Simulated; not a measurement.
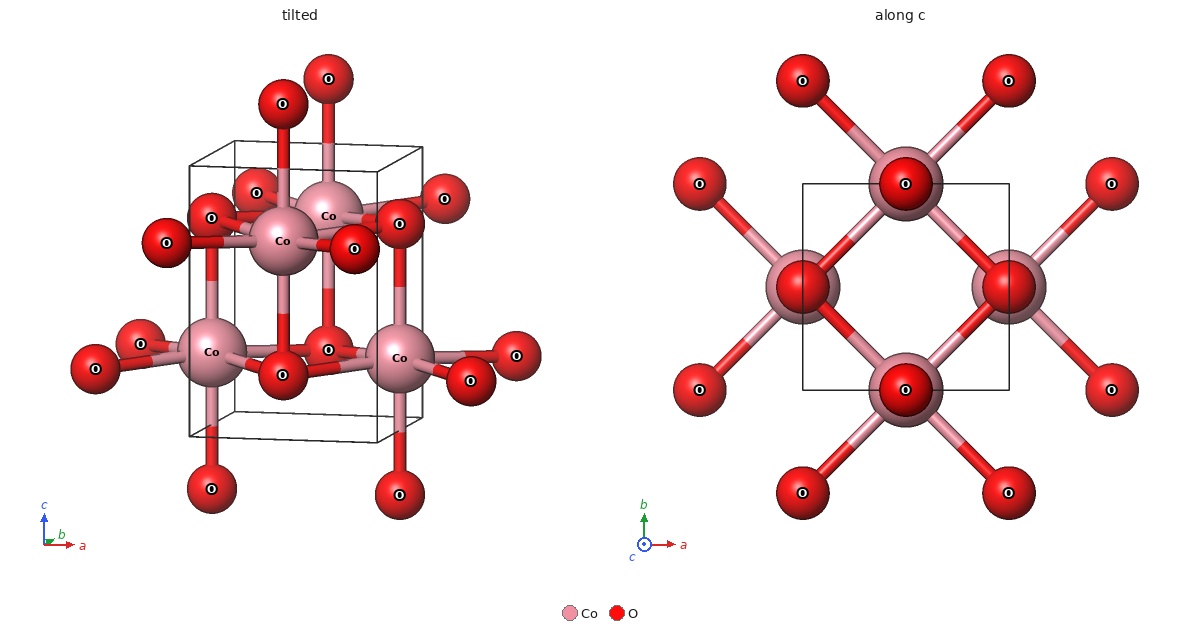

The image is a ball-and-stick drawing of a crystal, viewed slightly off an axis and along the c axis. Atoms at the boundary of the conventional unit cell (the box) are drawn once for each face, edge or corner they touch. Some atoms of the next cells are drawn as well. Cell: a = 3.00 Å, b = 3.00 Å, c = 4.25 Å, α = 90.00°, β = 90.00°, γ = 90.00°.

The cell started as a structure as deposited in the Crystallography Open Database. The cell was then strained or its atoms displaced on purpose. A calculation with the program used it as input.

### Describe the crystal.

The solid is CoO. The structure has P4/nmm (No. 129) symmetry and a primitive tetragonal lattice. The cell comprises 2 formula units: 2 Co, 2 O. Each Co has six O in an octahedral arrangement at about 2.1 Å. Each O has six Co in an octahedral arrangement at about 2.1 Å. The bonds build a three-dimensional framework.

The calculation used an electronic-structure code, DFT PBE, scalar-relativistic, plane waves, PAW, with a basis cut at 420 eV, k-points about 0.11 Å⁻¹ apart, Gaussian smearing of 0.15 eV, collinear spins.

### Which atoms carry magnetic moments in this run, and how do they order?

The state reached is ferromagnetic. Sizes: Co 2.5 μB; net moment 5.8 μB in the run's cell of 4 atoms.

### Is it conducting or gapped at this level?

A metal: bands cross the Fermi level.

### Are forces and stress small enough to call this relaxed?

No. The largest force is 0.13 eV/Å, on Co. The pressure is -0.3 GPa. The stress isn't hydrostatic: its largest component is 1.4 GPa in size.

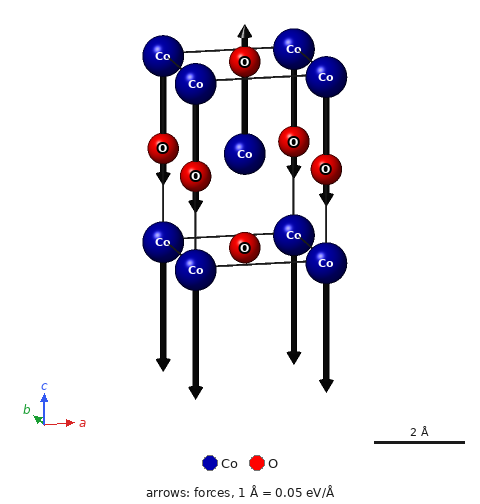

The forces as arrows. The run's cell of 4 atoms is drawn, so axes and origin can differ from the first picture.

The PBE single point behind this (4 atoms in its input) needed 1.7 min on 2 threads of Intel Xeon at 2.7 GHz, with a peak memory of 1.1 GiB. Command: `dft run input.yaml --threads 2 --pin off --max-ram 5120MiB --backend cpu --events-out ev --progress --plain --runs-dir out`. The host was shared, so the time is rough. The program was a development build.
